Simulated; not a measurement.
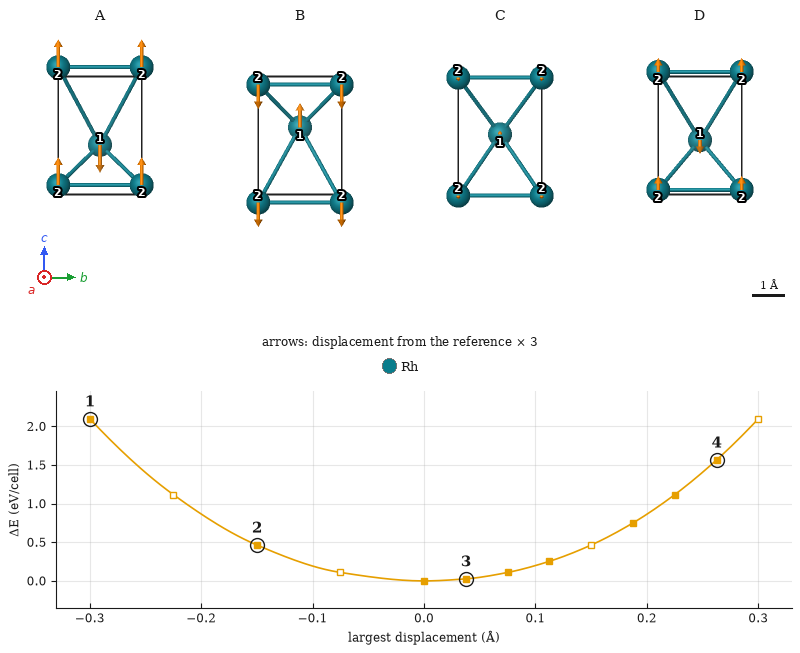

Energy scan for a crystal of Rh (Fm-3m), in which a normal mode of wave vector (0, 1/2, 1/2) of the primitive cell, folded into a doubled cell, is frozen in with the cell fixed, the amplitude being the largest displacement of an atom. The frames are shuffled; the numbered points of the plot belong to them. Hollow markers are points alike by symmetry, not computed again. The picture is a ball-and-stick view of the cell of the calculation, seen along the a axis. Orange arrows: displacements from the reference.

Level of theory: DFT PBEsol, scalar-relativistic, plane waves, PAW. (plane-wave cutoff 420 eV; k-point mesh 18 × 18 × 12; occupations gaussian; smearing width 0.15 eV; no spin polarisation). Energies (free energies at the smearing named) are counted from the cell as listed in its source, which wasn't relaxed.

### Which frame belongs to which numbered point?

Point 1 is frame A (the amplitude −0.30 Å, 2.10 eV/cell); 2 is frame D (the amplitude −0.15 Å, 0.46 eV/cell); 3 is frame C (the amplitude 0.0375 Å, 0.03 eV/cell); 4 is frame B (the amplitude 0.2625 Å, 1.57 eV/cell). The harmonic wavenumber of the mode is 223 cm⁻¹, a stable vibration. The lowest computed point lies at the amplitude 0.00 Å (0.00 eV/cell). The well is symmetric. At the highest point the shortest interatomic distance is 2.30 Å, against 2.69 Å in the reference. The distortion takes the space group from Fm-3m to P4/nmm.

Wall-clock times, where recorded: PBEsol single point (9 runs, 2 atoms), 5.2 to 9.2 s each; PBEsol phonon run, 32 s. They ran on 2 threads of Arm Neoverse V1. Launch command: `dft run input.yaml --threads 2 --pin off --max-ram 5120MiB --backend cpu --events-out ev --progress --plain --runs-dir out`. The times give a sense of scale, and aren't a controlled comparison. The hosts were shared, and the program was a development build.
